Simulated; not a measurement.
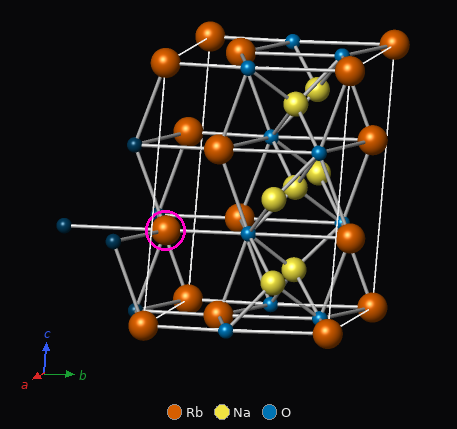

Drawn in the ball-and-stick manner and seen slightly off an axis. The wireframe shows the unit cell. The neighbours of the ringed atom that lie outside the box are added in fainter colours.

Bond cut-offs: Na–O up to 2.96 Å, O–Rb up to 3.67 Å (cut-off distances).

The composition is RbNaO.

Q: Describe the coordination of Na.

A: Each Na has four O in a distorted tetrahedral arrangement.

Q: Describe the connectivity.

A: The bonds build a three-dimensional framework.

Q: What structure would it have without the distortion?

A: It is a distorted form of a primitive tetragonal structure, space group P4/nmm (No. 129) within 0.25 Å: PbFCl type.

The starting point was a structure listed in the Materials Project. The cell is a frame of a molecular-dynamics run on it. It was the input of a calculation with the program.
